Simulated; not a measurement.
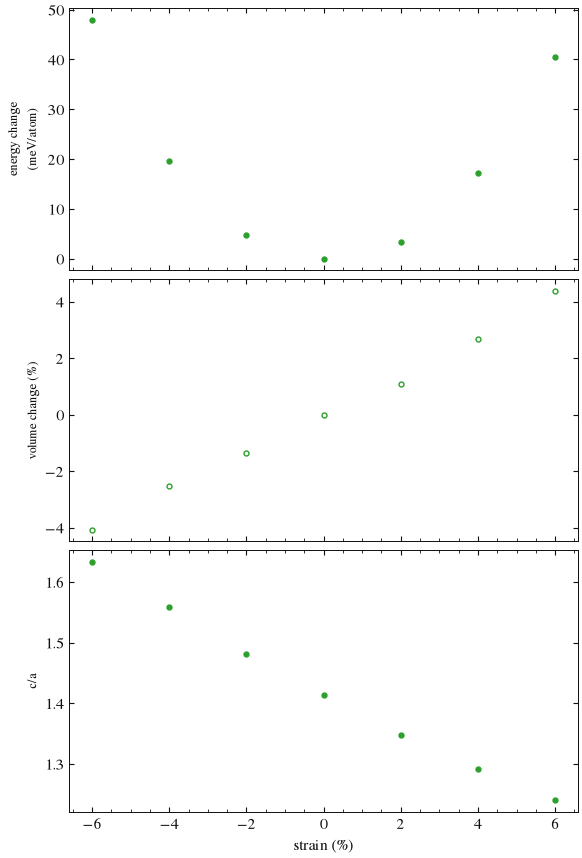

The picture above shows the energy change, volume change and c/a against strain for Si₂Ni, space group Fm-3m (No. 225).

Structure:
```xyz
6
Lattice="2.7234 2.7234 0.0000 -2.7234 2.7234 0.0000 0.0000 0.0000 5.4468" Properties=species:S:1:pos:R:3 pbc="T T T"
Si   -1.3617    1.3617    4.0851
Si    1.3617    1.3617    4.0851
Si    1.3617    1.3617    1.3617
Si   -1.3617    1.3617    1.3617
Ni    0.0000    0.0000    0.0000
Ni    0.0000    2.7234    2.7234
```

Computed with an electronic-structure code: energy, stress and cell of a relaxed crystal along a series of strains, atoms and what the cell freedom names relaxed within the symmetry; plane waves with PAW datasets, Γ-centred k mesh; energies extrapolated to zero smearing. Level: PBE, no spin polarisation.

- wave cutoff: 420 eV
- k mesh: 10×10×8
- occupations: Gaussian
- smearing width: 0.1 eV
- strain kind: biaxial in the ab plane
- cell freedom: length and tilt of c free

Is the starting structure at a minimum along this coordinate?

Answer. Yes: the energy rises on both sides of the starting structure, which is therefore a minimum along this path.

Read off the course of the volume change.

Answer. It rises from −4.07 % at strain −6 % to 4.38 % at 6 %.

Keep in mind: given cell holds a small stress on this mesh; no spin polarisation, a magnetic state may lie lower.

Wall time of the runs with 6 atoms in the input: PBE single point, 34 s on one thread of Arm Neoverse N1; PBE cell relaxation (6 runs), 36 to 54 s each on one thread of Intel Xeon 6975P-C (Granite Rapids). This isn't a like-for-like benchmark. The hosts were shared, so the times are rough. The program was a development build.
